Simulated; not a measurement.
System: Ti₂Co, space group Fd-3m (No. 227).

Starting cell:
```xyz
6
Lattice="0.0000 3.4895 3.4895 3.4895 0.0000 3.4895 3.4895 3.4895 0.0000" Properties=species:S:1:pos:R:3 pbc="T T T"
Ti    0.8724    0.8724    0.8724
Ti    0.8724    2.6171    2.6171
Ti    2.6171    2.6171    0.8724
Ti    2.6171    0.8724    2.6171
Co    3.4895    3.4895    3.4895
Co    5.2343    5.2343    5.2343
```

Method: third-order Birch-Murnaghan fit to density functional energies at scaled volumes of the given relaxed cell, shape and atoms relaxed at each volume (as far as symmetry leaves them free); energies count from the fitted minimum; plane waves with PAW datasets, Γ-centred k mesh. Level: PBEsol, collinear spin. The state reached is ferromagnetic.

- wave cutoff: 420 eV
- k mesh: 10×10×10
- occupations: Gaussian
- smearing width: 0.1 eV

What does the calculation give for the energy above the minimum, pressure and largest moment against volume? The volume takes the values 13.314, 13.739, 14.164, 14.588, 15.013 Å³/atom.

A third-order Birch–Murnaghan fit gives V0 = 14.16 Å³/atom, B0 = 114 GPa and B′ = 4.2. The energy above the minimum is 19.9 meV/atom at volume 13.314 Å³/atom and 16.7 meV/atom at 15.013 Å³/atom; the lowest computed point is at volume 14.164 Å³/atom (0.0 meV/atom), and no other minimum shows. The pressure falls from 8.14 GPa at volume 13.314 Å³/atom to −5.94 GPa at 15.013 Å³/atom, and changes sign near 14.16 Å³/atom. The largest moment rises from 0.73 μB at volume 13.314 Å³/atom to 1.25 μB at 15.013 Å³/atom.

| volume (Å³/atom) | energy above the minimum (meV/atom) | pressure (GPa) | largest moment (μB) |
| --- | --- | --- | --- |
| 13.314 | 19.9 | 8.14 | 0.73 |
| 13.739 | 4.6 | 3.72 | 0.87 |
| 14.164 | 0.0 | 0.00 | 1.01 |
| 14.588 | 4.5 | −3.19 | 1.14 |
| 15.013 | 16.7 | −5.94 | 1.25 |

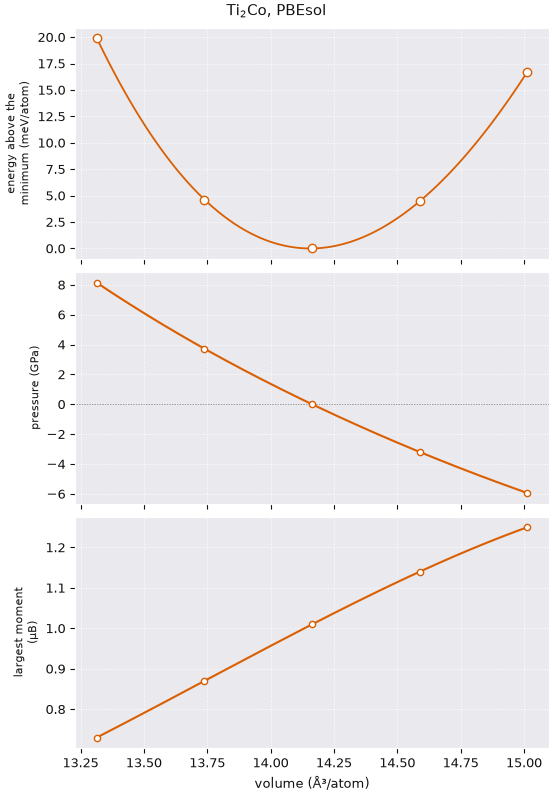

Wall-clock times with 6 atoms in the input, where recorded: PBEsol single point (4 runs), 24 to 26 s each; PBEsol cell relaxation, 1.8 min. They ran on one thread of Intel Xeon 6975P-C (Granite Rapids). Launch command: `dft run input.yaml --threads 1 --pin off --max-ram 2560MiB --backend cpu --events-out ev --progress --plain --runs-dir out`. Each time covers all that its run computed. The hosts were shared with other jobs. The program was a development build.
